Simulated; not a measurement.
System: Hf, space group Im-3m (No. 229).

The given structure:
```yaml
crystal:
  lattice:
    - [-1.80500, 1.80500, 1.80500]
    - [1.80500, -1.80500, 1.80500]
    - [1.80500, 1.80500, -1.80500]
  atoms:
    - { symbol: Hf, position: [0.00000, 0.00000, 0.00000] }
```

Calculation: deformation of a crystal at fixed volume, lengths along the axis scaled against those across it, fractional coordinates fixed, by plane-wave density functional theory with PAW datasets, free energies less that of the undisturbed cell, pressure positive in compression; scalar-relativistic. Level: PBEsol, no spin polarisation.

wave cutoff 420 eV; k mesh 20×20×20; occupations Gaussian; smearing width 0.15 eV; k shift (0, 0, 0) (mesh steps); start as given; path trigonal; axis direction (0.5774, 0.5774, 0.5774) (Cartesian unit vector).

Describe the result: the energy change and pressure against relative axial ratio. The relative axial ratio takes the values 0.50, 0.60, 0.71, 0.85, 0.93, 1.00, 1.08, 1.20, 1.41, 1.70, 2.00.

The energy change is 4918 meV/atom at relative axial ratio 0.50 and 853 meV/atom at 2.00; the lowest computed point is at relative axial ratio 1.00 (0 meV/atom), in a single well. The pressure goes from 55.0 GPa at relative axial ratio 0.50 to 0.0 GPa at 2.00, not monotonically, with a low of −9.0 GPa at 1.00, and changes sign near 0.70.

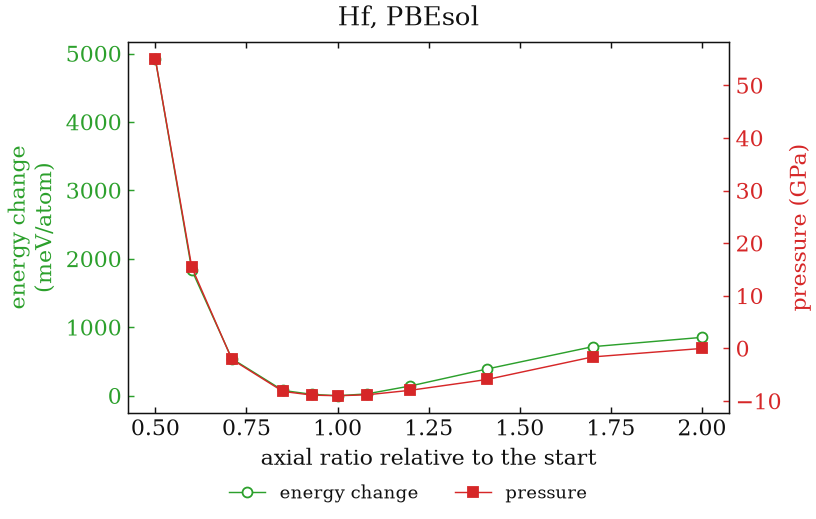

Keep in mind: atoms far too close at some points of the scan; reference crystal is not relaxed.

Run times: 11 of the runs behind this (PBEsol single point) took 5.7 to 36 s of wall time each (median 17 s), on one thread of Arm Neoverse V1. Launch command: `dft run input.yaml --threads 1 --pin off --max-ram 2560MiB --backend cpu --events-out ev --progress --plain --runs-dir out`. The hosts were shared, so the times are rough. The program was a development build.
